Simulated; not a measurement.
System: AlP, space group P6_3mc (No. 186).

Input of the run:
```
crystal:
  lattice:
    - [3.7944238345, 0.0, 0.0]
    - [-1.8972119173, 3.2860674334, 0.0]
    - [0.0, 0.0, 6.23377657]
  atoms:
    - { symbol: Al, position: [0.3333333333, 0.6666666667, 0.0002215665] }
    - { symbol: Al, position: [0.6666666667, 0.3333333333, 0.5002215665] }
    - { symbol: P, position: [0.3333333333, 0.6666666667, 0.3747784335] }
    - { symbol: P, position: [0.6666666667, 0.3333333333, 0.8747784335] }
basis:
  ecutwfc: 420
kpoints:
  mp_grid: { grid: [12, 12, 6] }
hamiltonian:
  xc: pbesol
scf:
  occupations: { method: fixed }
output:
  eigenvalues: true
phonons:
  method: dfpt
  dielectric: true
  rigid_motions: translations
  eigenvectors: true
```

Launched with:
```bash
dft run input.yaml --threads 1 --pin off --max-ram 3072MiB --backend cpu --events-out ev --progress --plain --runs-dir out
```

Method: optical phonons of an insulator on the approach to the zone centre along x, y and z with the field of polar modes, imaginary frequencies are negative; plane waves with PAW datasets. Level: PBEsol, no spin polarisation.

```
    setting    value
wave cutoff   420 eV
     k mesh  12×12×6
occupations    fixed
   pressure    5 GPa
```

Predict the polar optical modes, transverse and longitudinal, for each direction of approach to the zone centre.

Along x the polar lines lie at 455.2, 460.4, 511.0 cm⁻¹; along y the polar lines lie at 455.2, 460.4, 511.0 cm⁻¹; along z the polar lines lie at 460.4, 511.9 cm⁻¹ (lines above 2 % of the strongest).

```
at  frequency (cm⁻¹)  degeneracy  dipole strength ((D/Å)²/amu)
 x              87.7           2                             0
 x             338.3           1                             0
 x             426.2           1                             0
 x             450.4           2                             0
 x             455.2           1                          17.3
 x             460.4           1                          14.7
 x             511.0           1                          14.7
 y              87.7           2                             0
 y             338.3           1                             0
 y             426.2           1                             0
 y             450.4           2                             0
 y             455.2           1                          17.3
 y             460.4           1                          14.7
 y             511.0           1                          14.7
 z              87.7           2                             0
 z             338.3           1                             0
 z             426.2           1                             0
 z             450.4           2                             0
 z             460.4           2                          29.5
 z             511.9           1                          17.3
```

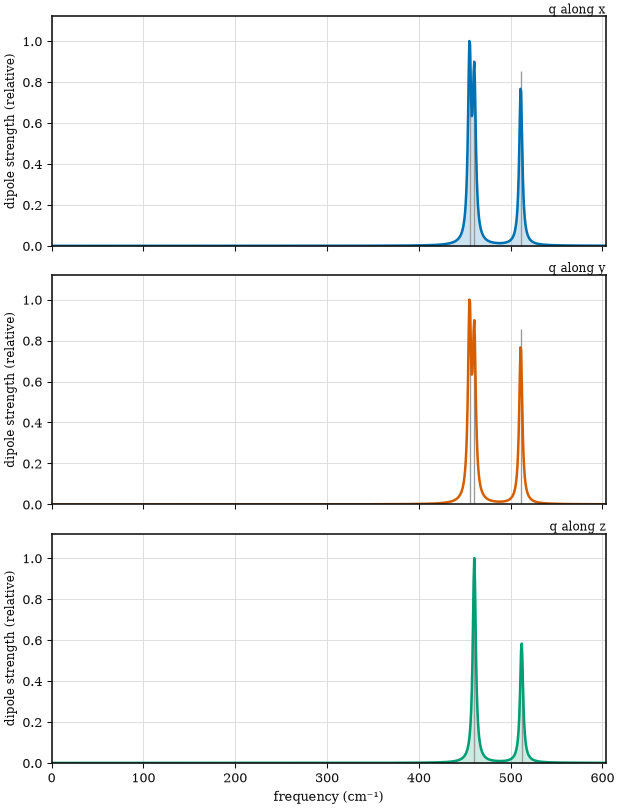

Lines are broadened by Lorentzians of 4 cm⁻¹ full width; each panel is scaled to its strongest line.

Run time: the PBEsol phonon run behind this took 2.7 min of wall time on one thread of AMD EPYC 7R43 (Zen 3), with a peak memory of 1.2 GiB. The host was shared, so the time is rough. The program was a development build.
